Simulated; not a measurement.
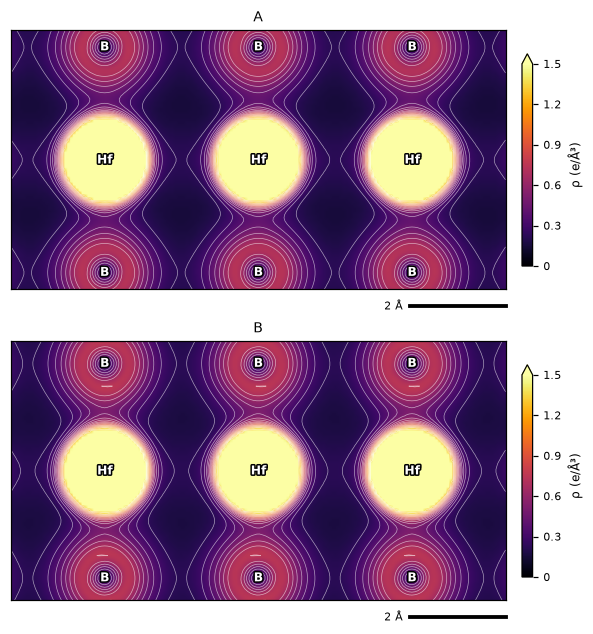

HfB. The valence pseudo-density of two cells that differ in size and shape, on the (101̄) plane of each (indices in the axes of the calculation cell), at one length scale and on one colour scale; one has 11.7 and the other 12.3 Å³ an atom.

Space group I4/mmm; computed without spin polarisation.

All numbers below come from DFT PBEsol, scalar-relativistic, plane waves, PAW.

In a PAW calculation such maps are meaningful between the atoms, not at the nuclei.

The larger cell:

```
Hf B
1.0
     0.00000    2.36775    2.19450
     2.36775    0.00000    2.19450
     2.36775    2.36775    0.00000
Hf B
1 1
Direct
  0.50000 0.50000 0.50000
  0.00000 0.00000 0.00000
```

The smaller cell: a = 3.226 Å, b = 3.226 Å, c = 3.185 Å, α = 60.42°, β = 60.42°, γ = 59.16°.

Which is the denser cell? Describe the effect of the change.

Panel B is the smaller cell, by 5 % in volume. From the larger cell to the smaller, one Hf–B contact goes from 2.37 to 2.25 Å, and the density at its midpoint from 0.45 to 0.57 e/Å³; the pressure goes from 26 to 38 GPa.

Cost: of two timed runs behind this (PBEsol single point; inputs of 2 atoms), the shorter took 13 s of wall time and the longer 15 s, on one thread of Arm Neoverse V2. Launch command: `dft run input.yaml --threads 1 --pin off --max-ram 2560MiB --backend cpu --events-out ev --progress --plain --runs-dir out`. The hosts were shared, and the program was a development build.
